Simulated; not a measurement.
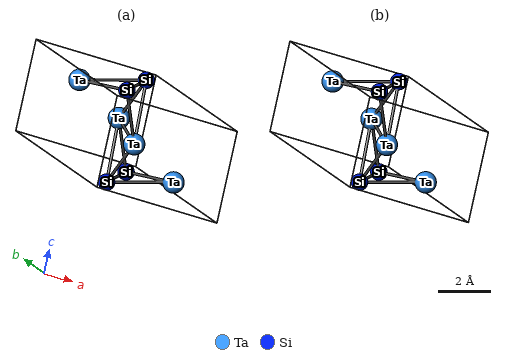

The structure of a crystal of Ta2Si (set up in I4/mcm) before (left) and after (right) a relaxation, at one scale.

The picture is a ball-and-stick view of the cell of the calculation, seen from a free direction.

Case: relaxed functional: LDA.

Level of theory: DFT LDA, scalar-relativistic, plane waves, PAW. Set-up: plane-wave cutoff 420 eV; k-point mesh 10 × 10 × 10; occupations gaussian; smearing width 0.1 eV; no spin polarisation; cell and atoms relaxed; force threshold 0.01 eV/Å; at most 60 steps.

**What changed between the two?**

Over 4 accepted moves (7 points after the start) the energy falls by 13.7 meV per atom. Largest force component: 0.026 eV/Å at the start, 0.00015 eV/Å at the end. Pressure: −7.62 GPa at the start and 0.00 GPa at the end. The line search rejected the trial step at point 1 of the run, counted from 0. The SCF was repeated twice at an unchanged geometry on a basis and grid sized afresh for the cell, which shifted the energy by 0.1 meV per atom at most. The largest moves relative to the cell, 0.006 Å, are those of Ta atoms. Si stays in place. The volume changes by −3.4 %, with a = b = c 5.044 → 4.983 Å (−1.2 %), α 104.5° → 104.6°, β 104.5° → 104.6°, γ 120.0° → 119.7°. Among the contacts that change: Ta–Ta 2.857 → 2.808 Å, Ta–Ta 3.267 → 3.226 Å, Ta–Ta 3.233 → 3.196 Å, Si–Ta 2.632 → 2.602 Å. The space group stays I4/mcm (No. 140). The run took 4.6 min on 1 thread of Intel(R) Xeon(R) Processor @ 2.50GHz (Skylake/Cascade Lake), on a shared host, peak memory 0.56 GiB.
